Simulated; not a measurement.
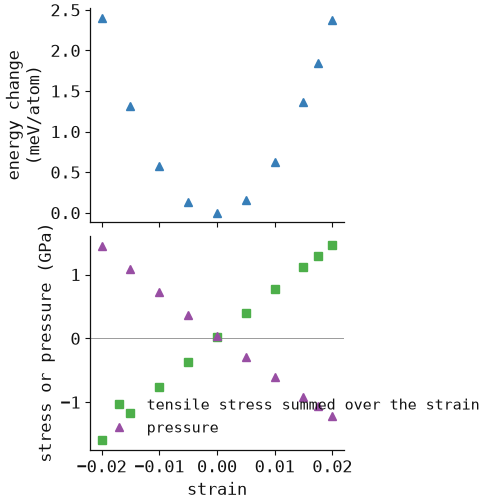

Calculation: homogeneous strain of a crystal along one Voigt pattern with engineering shear, fractional coordinates fixed, by plane-wave density functional theory with PAW datasets, free energies less that of the undisturbed cell, pressure positive in compression; scalar-relativistic. Level: PBEsol with D3(BJ), no spin polarisation.

```json
{"setting": "wave cutoff", "value": "420 eV"}
{"setting": "k mesh", "value": "24×24×24"}
{"setting": "occupations", "value": "Gaussian"}
{"setting": "smearing width", "value": "0.15 eV"}
{"setting": "k shift", "value": "(0, 0, 0) (mesh steps)"}
{"setting": "start", "value": "relaxed"}
{"setting": "strain pattern", "value": "(0, 1, 0, 0, 0, 0) (xx yy zz yz xz xy with engineering shear)"}
```

Structure:
```xyz
1
Lattice="-1.8222 1.7305 1.9868 1.8222 -1.7305 1.9868 1.8222 1.7305 -1.9868" Properties=species:S:1:pos:R:3 pbc="T T T"
Sn    0.0000    0.0000    0.0000
```

Figure. Energy change, tensile stress summed over the strain pattern and pressure against strain for Sn, space group Immm (No. 71).

The energy change is 2.40 meV/atom at strain −0.0200 and 2.37 meV/atom at 0.0200; the lowest computed point is at strain 0.0000 (0.00 meV/atom), and no other minimum shows. The tensile stress summed over the strain pattern rises from −1.595 GPa at strain −0.0200 to 1.457 GPa at 0.0200, and changes sign near −0.0003. The pressure falls from 1.449 GPa at strain −0.0200 to −1.212 GPa at 0.0200, and changes sign near 0.0005. The slope of stress against strain at the start, which at zero pressure is the clamped-ion constant C22, is 76.3 GPa.

Timing: 10 of the runs behind this (PBEsol+D3(BJ) single point) needed 31 to 34 s of wall time each (median 33 s), on one thread of Arm Neoverse V1. Launch command: `dft run input.yaml --threads 1 --pin off --max-ram 2560MiB --backend cpu --events-out ev --progress --plain --runs-dir out`. The hosts were shared, and the program was a development build.
